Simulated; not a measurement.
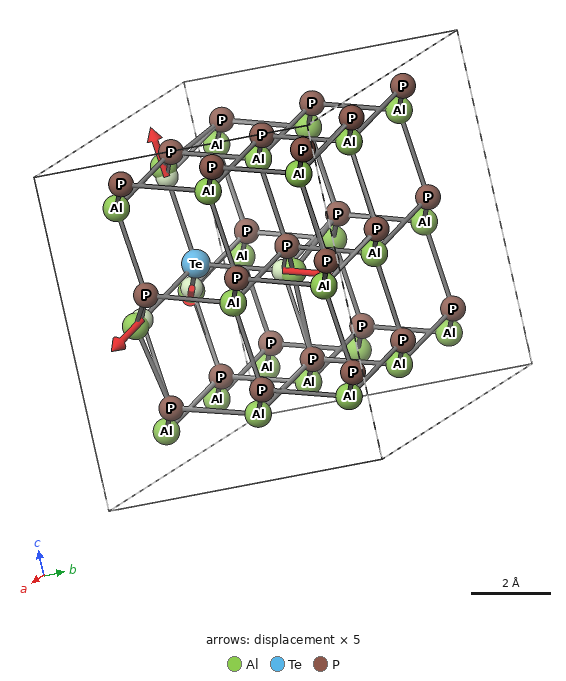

This is a relaxation of a defect cell of composition Al$_{27}$TeP$_{26}$. The starting structure is drawn faded, the final one solid; red arrows show the displacements, 5 times their true length.

The picture is a ball-and-stick view of the cell of the calculation (origin shifted), seen slightly off an axis.

All numbers below come from DFT, PBE, plane-wave PAW, default files, scalar-relativistic. (plane-wave cutoff 420 eV; k-point mesh 2 × 2 × 2; occupations fermi dirac; smearing width 0.01 eV; collinear spin; atoms relaxed in a fixed cell; force threshold 0.03 eV/Å; at most 40 steps)

> What happened in the run?

The largest moves, 0.27 Å, are those of Al atoms. By element the largest moves are Al 0.27 Å, P 0.04 Å. Te stays in place. The cell doesn't change. Some distances before and after: Al–Te 2.360 → 2.633 Å, Al–P 2.360 → 2.324 Å, Al–P 2.360 → 2.355 Å. Bond angles that change, for instance: Al–P–Al 109.5° → 102.1°, Te–Al–P 109.5° → 103.2°, P–Al–P 109.5° → 115.0°. After 3 geometry steps the energy has fallen by 1.869 eV per cell of the calculation. The largest force component goes from 2.3 to 0.0098 eV/Å. The run took 2.1 min on 4 threads of Arm Neoverse V2, with other jobs on the host, peak memory 4.1 GiB.
